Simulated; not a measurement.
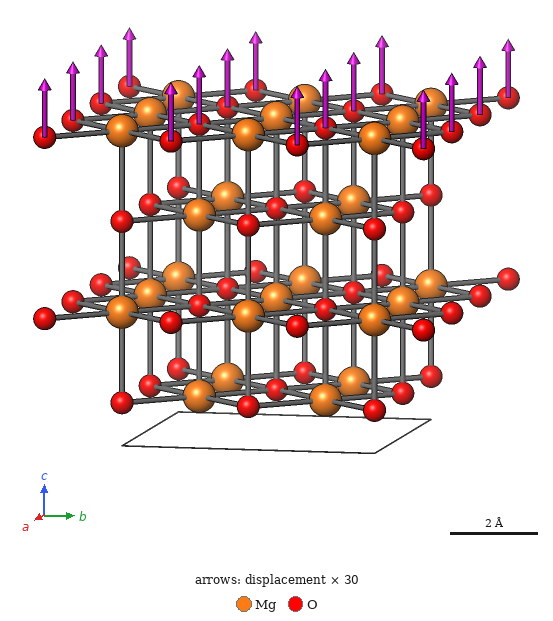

This is a constrained relaxation of a slab of composition MgO (cut from the Fm-3m phase). The starting structure is drawn; purple arrows show the displacements, 30 times their true length.

A ball-and-stick model of the cell of the calculation, outlined in the plane, without the vacuum, seen slightly off an axis.

Case: clean slab, lower half held. The slab is the (1 0 0) face of MgO. 16 atoms are held fixed.

Computed with DFT PBE+D3(BJ), scalar-relativistic, plane waves, PAW.

Input file:
```yaml
crystal:
  lattice:
    - [5.9506164682, 0.0, 0.0]
    - [0.0, 5.9506164682, 0.0]
    - [0.0, 0.0, 23.3115818854]
  atoms:
    - { symbol: Mg, position: [0.25, 0.25, 0.3646256201] }
    - { symbol: Mg, position: [0.25, 0.75, 0.3646256201] }
    - { symbol: Mg, position: [0.75, 0.25, 0.3646256201] }
    - { symbol: Mg, position: [0.75, 0.75, 0.3646256201] }
    - { symbol: O, position: [0.5, 0.5, 0.3646256201] }
    - { symbol: O, position: [0.5, 0.0, 0.3646256201] }
    - { symbol: O, position: [0.0, 0.5, 0.3646256201] }
    - { symbol: O, position: [0.0, 0.0, 0.3646256201] }
    - { symbol: Mg, position: [0.5, 0.5, 0.4548752067] }
    - { symbol: Mg, position: [0.5, 0.0, 0.4548752067] }
    - { symbol: Mg, position: [0.0, 0.5, 0.4548752067] }
    - { symbol: Mg, position: [0.0, 0.0, 0.4548752067] }
    - { symbol: O, position: [0.75, 0.75, 0.4548752067] }
    - { symbol: O, position: [0.75, 0.25, 0.4548752067] }
    - { symbol: O, position: [0.25, 0.75, 0.4548752067] }
    - { symbol: O, position: [0.25, 0.25, 0.4548752067] }
    - { symbol: Mg, position: [0.75, 0.75, 0.5451247933] }
    - { symbol: Mg, position: [0.75, 0.25, 0.5451247933] }
    - { symbol: Mg, position: [0.25, 0.75, 0.5451247933] }
    - { symbol: Mg, position: [0.25, 0.25, 0.5451247933] }
    - { symbol: O, position: [0.0, 0.0, 0.5451247933] }
    - { symbol: O, position: [0.0, 0.5, 0.5451247933] }
    - { symbol: O, position: [0.5, 0.0, 0.5451247933] }
    - { symbol: O, position: [0.5, 0.5, 0.5451247933] }
    - { symbol: Mg, position: [0.0, 0.0, 0.6353743799] }
    - { symbol: Mg, position: [0.0, 0.5, 0.6353743799] }
    - { symbol: Mg, position: [0.5, 0.0, 0.6353743799] }
    - { symbol: Mg, position: [0.5, 0.5, 0.6353743799] }
    - { symbol: O, position: [0.25, 0.25, 0.6353743799] }
    - { symbol: O, position: [0.25, 0.75, 0.6353743799] }
    - { symbol: O, position: [0.75, 0.25, 0.6353743799] }
    - { symbol: O, position: [0.75, 0.75, 0.6353743799] }
basis:
  ecutwfc: 420
kpoints:
  mp_grid: { grid: [5, 5, 1] }
hamiltonian:
  xc: pbe
  dispersion: d3bj
scf:
  occupations: { method: gaussian, width: 0.05 }
output:
  forces: true
  eigenvalues: true
  write_density: true
  write_potential: true
  elf: true
  volumetric_format: npy
relax:
  adjacent_minimum: "off"
  f_tol: 0.03
  max_steps: 70
  constraints: [{ sites: [0, 1, 2, 3, 4, 5, 6, 7, 8, 9, 10, 11, 12, 13, 14, 15] }]
efield:
  axis: 3
  dipole_correction: true
  ramp_width: 0.04
```

Command:
```bash
dft run input.yaml --threads 4 --pin off --max-ram 10240MiB --backend cpu --events-out ev --progress --plain --runs-dir out
```

Which element moves most?

Answer. Oxygen: up to 0.046 Å, against 0.009 Å for magnesium.

What did the optimiser do to the structure, and how much energy did it gain?

Answer. After 3 geometry steps the energy has fallen by 52.0 meV per cell of the calculation. The largest force component left free by the constraints goes from 0.53 to 0.0089 eV/Å. The largest moves, 0.046 Å, are those of O29, O30, O31 and O32. O29 goes along the normal (+c). By element the largest moves are O 0.046 Å, Mg 0.009 Å. The cell doesn't change. Among the contacts that change: Mg17–O32 2.104 → 2.141 Å. Bond angles that change, for instance: O29–Mg27–O32 180.0° → 177.3°, Mg25–O30–Mg28 180.0° → 177.3°. The run took 2.6 min on 4 threads of Intel(R) Xeon(R) Processor @ 2.50GHz (Skylake/Cascade Lake) (shared host), peak memory 2.6 GiB.
